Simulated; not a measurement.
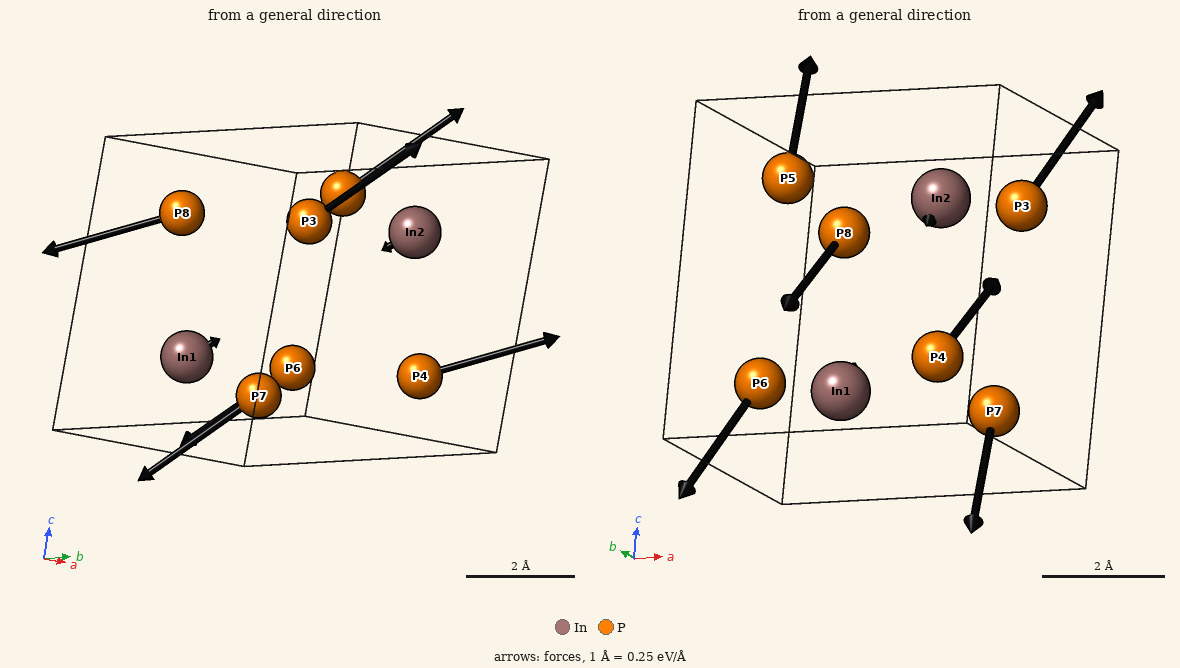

View from two general directions, drawn as a spheres-only model. The outline marks the simulation cell. The arrows are the computed forces on the atoms.

System: InP3. The calculation used an electronic-structure code, DFT r2SCAN, scalar-relativistic, plane waves, PAW, with an energy cutoff of 500 eV, a 6×6×6 k-point grid, Gaussian smearing of 0.15 eV, no spin polarisation.

Q: Would an optimiser stop at this geometry?

A: No. The atoms still feel forces of up to about 0.59 eV/Å, far above a usual threshold of 0.01 to 0.03 eV/Å.

The initial geometry was a structure as deposited in the Crystallography Open Database. The cell was then strained or its atoms displaced on purpose. It was run through an electronic-structure code as a DFT input.

Time and hardware: the r2SCAN single point behind this (8 atoms in its input) took 11 s of wall time on 2 threads of virtual AMD Turin (Zen 5), with a peak memory of 0.95 GiB. The host was shared with other jobs. The program was a development build.
